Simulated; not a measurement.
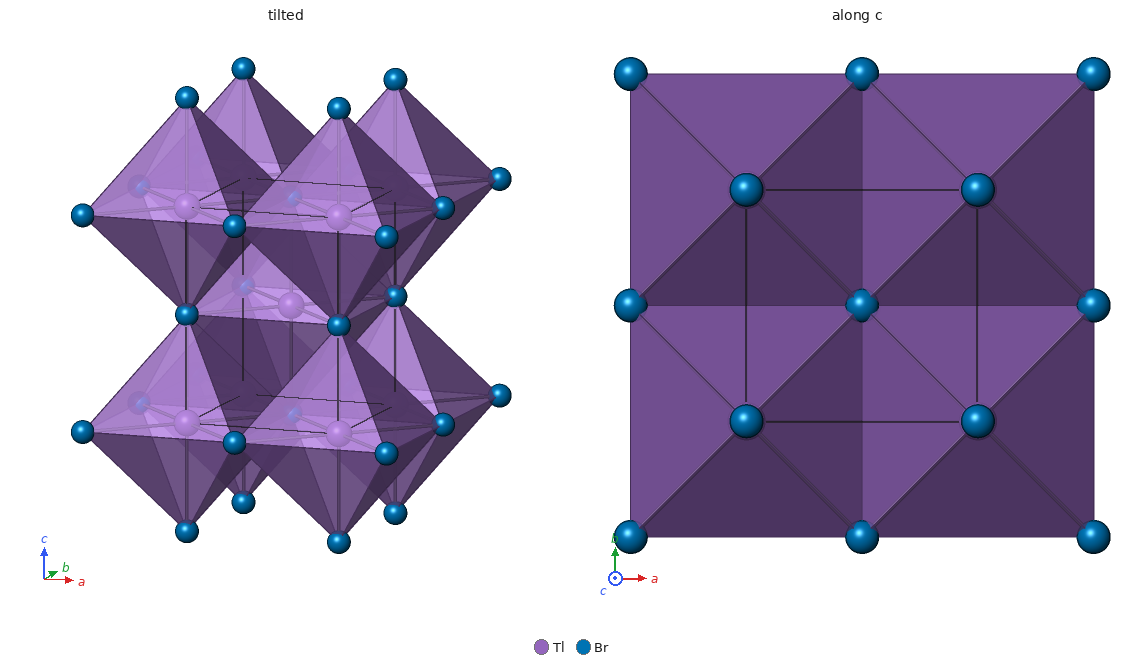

This polyhedral model is shown slightly off an axis and along the c axis. The lines enclose the conventional unit cell; boundary atoms appear with their images. Some atoms of the next cells are drawn as well.

TlBr, space group I4/mmm (No. 139), a = 4.669 Å, b = 4.669 Å, c = 6.357 Å, α = 90.00°, β = 90.00°, γ = 90.00°. It goes back to a structure listed in the Materials Project. The cell was then strained or its atoms displaced on purpose. It went into a calculation with the program.

This one geometry was computed with an electronic-structure code (DFT, plane waves, PAW) at three levels of theory: HSE06, PBE and r2SCAN.

### How does the band gap change with the level of theory?

PBE: a gap of 1.87 eV, direct; r2SCAN: a gap of 2.19 eV, direct; HSE06: a gap of 2.52 eV, direct.

### Collect the results in a table.

| level | cutoff (eV) | k-mesh of the run's cell | gap (eV) | pressure (GPa) |
| --- | --- | --- | --- | --- |
| HSE06 | 420 | 4×4×4 | 2.52 | 2.5 |
| PBE | 420 | 6×6×6 | 1.87 | 2.6 |
| r2SCAN | 500 | 6×6×6 | 2.19 | 1.9 |

Gaps are taken on the k-mesh, the band path or extra points of each run.

Wall-clock times with 2 atoms in the input: PBE single point, 0.48 s; r2SCAN single point, 1.1 s; HSE06 single point, 8 s. They ran on 4 threads of Intel Xeon 6975P-C (Granite Rapids). The times give a sense of scale, and aren't a controlled comparison. The hosts were shared, so the times are rough. The program was a development build.
